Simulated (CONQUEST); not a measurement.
Run report: Al, converge calculation

Al (P-1, 2 atoms in the cell), computed with Kohn-Sham DFT of a periodic cell, LDA, PseudoDojo NC LDA, no spin polarisation (CONQUEST 1.3).

The structure derives from an entry of the Crystallography Open Database. It belongs to a series of runs on one base structure; here: grid_cutoff = 130.

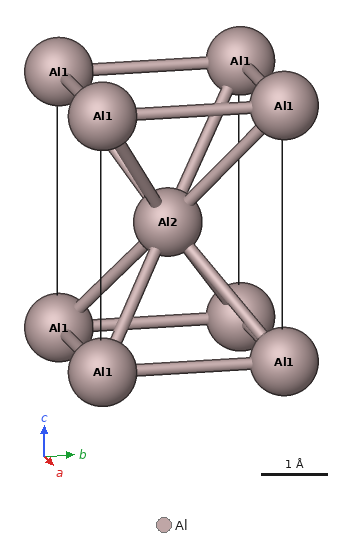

Figure 1. The input geometry (ball-and-stick view of the cell of the calculation, seen slightly off an axis; atoms are numbered from 1 in the order of the input). Near neighbours in the crystal (not all of them lie inside the picture): Al has 12 Al at 2.75 to 2.98 Å.

### Summary

```tsv
quantity	value
outcome	converged
space group (tolerance 0.01 Å)	P-1 (2)
electrons treated	6
free energy	−128.3497 eV
Fermi energy of the self-consistent step	−5.893 eV
gap on the k-point mesh	none (metallic)
pressure	−2.63 GPa
largest force (length of the vector)	0.239 eV/Å
hardware	1 thread of Intel Xeon @ 2.60GHz (Ice Lake), 24 GiB of memory available, shared host
wall time	33 s
peak memory	0.5 GiB
```

### Input
```
IO.Title Al
IO.Coordinates coords.dat
IO.FractionalAtomicCoords T
IO.Iprint 2
IO.Iprint_init 1
General.NumberOfSpecies 1
General.PseudopotentialType hamann
AtomMove.TypeOfRun static
AtomMove.FullStress T
Grid.GridCutoff 130
DM.SolutionMethod diagon
Diag.MPMesh T
Diag.GammaCentred T
Diag.MPMeshX 7
Diag.MPMeshY 7
Diag.MPMeshZ 5
Diag.kT 0.00183747
minE.SCTolerance 1e-6
SC.MaxIters 100
IO.AtomChargeOutput T
%block ChemicalSpeciesLabel
1 26.980 Al
%endblock
```

Command:
```bash
OMP_NUM_THREADS=1 Conquest
```

### What the program printed
```
Simulation cell dimensions:     5.4112 a0 x     5.4112 a0 x     7.6527 a0

      Atomic coordinates (a0)
         Atom         X         Y         Z  Species
            1    5.2883    0.0826    0.0226        1
            2    2.6964    2.6512    3.7215        1

         Monkhorst-Pack mesh:   7 x   7 x   5 gamma-centred
        This calculation includes non-local pseudopotentials,
         with a maximum core radius of      8.23709393

    Job title: Al
    Job to be run: static calculation

    Ground state search:
      Support functions represented with PAO basis
      1:1 PAO to SF mapping
      Non-spin-polarised electrons
      Solving for the K matrix using diagonalisation
      Using Fermi-Dirac smearing

    Integration grid size:     32 x   32 x   40

    Integration grid spacing:  0.169 a0 x 0.169 a0 x 0.191 a0

    Number of species:  1
    --------------------------------------------------------
    |   #  mass (au)  Charge (e)  SF Rad (a0)  NSF  Label  |
    --------------------------------------------------------
    |   1     26.980       3.000        8.609   13  Al     |
    --------------------------------------------------------
          SCF tolerance:                 0.00000100
          SCF iterations:               100

    LibXC version:  6. 2. 2
    Using the LDA functional Slater exchange
    Using the LDA functional Perdew & Wang

           radial cut-off to be used is taken to be max PAO cut-off radius for this species:    8.237094

           greatest ang. mom. for making density from PAOs:  2
    Minimum blocs/proc is      640. Maximum blocs/proc is      640
    set_atom_dens: In set_atomic_density, electrons :       6.000000000000
 matrix_size & matrix_size_padH =           26          26

    Screened ion int: energy:      -2.390554554390 Ha

    new_SC_potl: Starting.  Tolerance:  0.10000E-05

    PulayMixSC: Starting Pulay mixing, A_up =  0.500 A_dn =  0.500
    PulayMixSC: Spin non-polarised calculation.
          Harris-Foulkes Energy            :        -4.717749304047731 Ha
          GroundState Energy (E-(1/2)TS)   :        -4.717845305838090 Ha
          Free Energy (E-TS)               :        -4.717941307628449 Ha
          DFT Total Energy                 :        -4.716262676832212 Ha
          Total number of electrons        :         6.000000000000039
    PulayMixSC: Pulay iteration     1 residual:              0.44675E-02
          Harris-Foulkes Energy            :        -4.716790555420792 Ha
          GroundState Energy (E-(1/2)TS)   :        -4.716896109369311 Ha
          Free Energy (E-TS)               :        -4.717001663317831 Ha
          DFT Total Energy                 :        -4.716529404013943 Ha
          Total number of electrons        :         6.000023338049579
    PulayMixSC: Pulay iteration     2 residual:              0.21217E-02
          Harris-Foulkes Energy            :        -4.716575091950684 Ha
          GroundState Energy (E-(1/2)TS)   :        -4.716676921204390 Ha
          Free Energy (E-TS)               :        -4.716778750458095 Ha
          DFT Total Energy                 :        -4.716543375052312 Ha
          Total number of electrons        :         6.000041147015025
    PulayMixSC: Pulay iteration     3 residual:              0.35696E-03
          Harris-Foulkes Energy            :        -4.716557008043785 Ha
          GroundState Energy (E-(1/2)TS)   :        -4.716660858743421 Ha
          Free Energy (E-TS)               :        -4.716764709443058 Ha
          DFT Total Energy                 :        -4.716556881073951 Ha
          Total number of electrons        :         6.000043949993224
    PulayMixSC: Pulay iteration     4 residual:              0.39925E-04
          Harris-Foulkes Energy            :        -4.716557112573927 Ha
          GroundState Energy (E-(1/2)TS)   :        -4.716660927291769 Ha
          Free Energy (E-TS)               :        -4.716764742009610 Ha
          DFT Total Energy                 :        -4.716557110206650 Ha
          Total number of electrons        :         6.000045854748293
    PulayMixSC: Pulay iteration     5 residual:              0.86638E-05
          Harris-Foulkes Energy            :        -4.716557053005154 Ha
          GroundState Energy (E-(1/2)TS)   :        -4.716660870140245 Ha
          Free Energy (E-TS)               :        -4.716764687275336 Ha
          DFT Total Energy                 :        -4.716557052944705 Ha
          Total number of electrons        :         6.000047076667237
    PulayMixSC: Pulay iteration     6 residual:              0.41593E-06
    PulayMixSC: Reached SCF tolerance of  0.41593E-06 after      6 iterations
      | Number of electrons      =         6.000047
      |* band energy as 2Tr[K.H] =        -2.280113733763828 Ha
      |  screened ion-ion energy =        -2.390554554389711 Ha
      |  Ha correction           =         0.000590679093110 Ha
      |  XC correction           =        -0.046479036744334 Ha
      | GS Energy as E-(1/2)TS   =        -4.716660870140245 Ha
      | Free Energy as E-TS      =        -4.716764687275336 Ha
      |* Harris-Foulkes energy   =        -4.716557053005154 Ha
      |* DFT total energy        =        -4.716557052944705 Ha
      |  estimated accuracy      =        -0.000000000060449 Ha

    force: Forces on atoms (Ha/a0)
    force:  Atom   X              Y              Z
    force:     1   0.0017615526  -0.0020030031  -0.0038112832
    force:     2  -0.0016870886   0.0019620254   0.0038465842

    force: Maximum force :        0.00384658(Ha/a0) on atom         2 in z direction
    force: Force Residual:        0.00464397 Ha/a0
    force: Total stress:          1.87451379     0.23680742     0.12330024 GPa
                             0.23680742     1.87964136    -0.17194079
                             0.12330024    -0.17194079     4.12673603
    force: Average pressure:     -2.62696373 GPa

    force: Finished force
    get_E_and_F: Change in energy during last step of electronic optimisation:  0.59569E-07

    BIBLIOGRAPHY: Please consider citing the following references in the conquest.bib file

    CONQUEST:         Bowler2002pt, Miyazaki2004, Nakata2020
    Basis:            Bowler2019
    DM:               Bowler:2006xr
    Pseudopotentials: Hamann2013, Bowler2019
    XC references from LibXC:
      P. A. M. Dirac.,  Math. Proc. Cambridge Philos. Soc. 26, 376 (1930)
```

### File coords.dat
```
    5.4112434039     0.0000000000     0.0000000000
    0.0000000000     5.4112434039     0.0000000000
    0.0000000000     0.0000000000     7.6526538115
2
 -0.0227250000   0.0152720000   0.0029500000 1 T T T
  0.4983050000   0.4899360000   0.4863020000 1 T T T
```

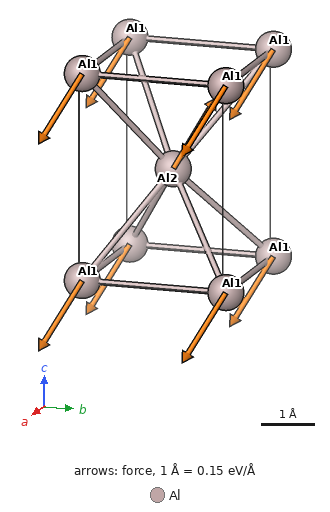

Figure 2. Forces on the atoms as orange arrows (ball-and-stick view of the cell of the calculation, seen slightly off an axis; atoms are numbered from 1 in the order of the input). The largest act on Al1, Al2 (0.24 eV/Å). The geometry is not a stationary point of this energy.
